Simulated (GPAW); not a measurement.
System: CsCl-type MnAu, space group Pm-3m, 2 atoms in the cell.

```
Au Mn
1.0
     3.20776    0.00000    0.00000
     0.00000    3.20776    0.00000
     0.00000    0.00000    3.20776
Au Mn
1 1
Cartesian
  0.0000 0.0000 0.0000
  1.6039 1.6039 1.6039
```

Level of theory: PBEsol, Au d U = 4 eV, PAW data sets generated in the run's folder for this functional, collinear spin, ferromagnetic start, no spin-orbit coupling, 8×8×8 k mesh, 600 eV cutoff, Fermi-Dirac smearing of 0.05 eV; code GPAW 26.7.0.

What will the band structure look like? The path is Γ–X–M–Γ–R–X|M–R.

A metal: 2 spin-up and 2 spin-down bands cross the Fermi level along this path. Bands cross the Fermi level on every line of the path. At Γ the nearest levels lie 1.64 eV below and 0.72 eV above the Fermi level.

The run ends ferromagnetic, with 4.07 μB a cell. The U is typed as a test and isn't derived for this compound. Spin-orbit coupling is left out, which matters for Au. The magnetic state is the one that this start led to; another may lie lower. The k mesh is thin for a metal, so its Fermi level is uncertain. The cell is at −4 GPa in this functional. The cell comes from a database of computed structures, and whether it is the stable form of this composition wasn't checked. Bands are joined in order of energy, so crossings between the computed points show as kinks or gaps.

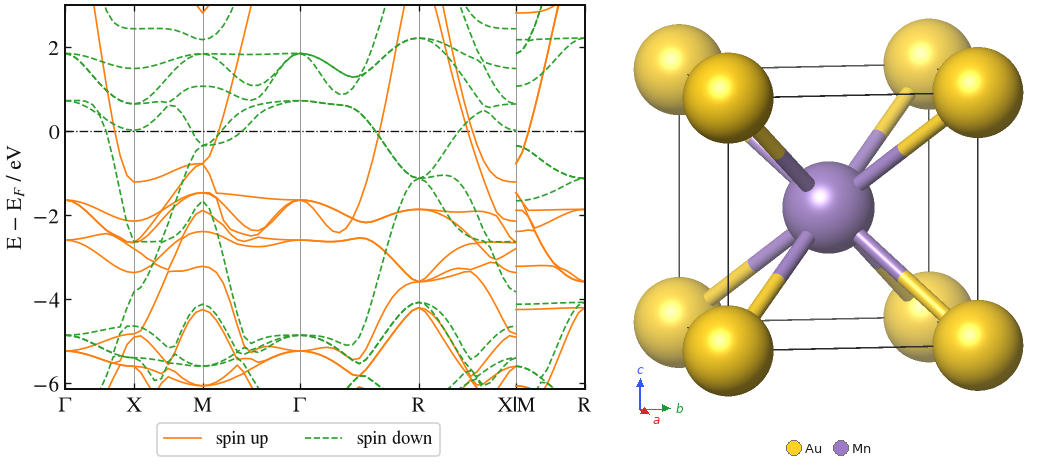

Band structure, beside the structure. Energies are counted from the Fermi level.

Run time: the PBEsol+U band structure behind this (2 atoms in its input) took 72 s of wall time on one thread of Arm Neoverse V2. The host was shared with other jobs, which can slow a run.
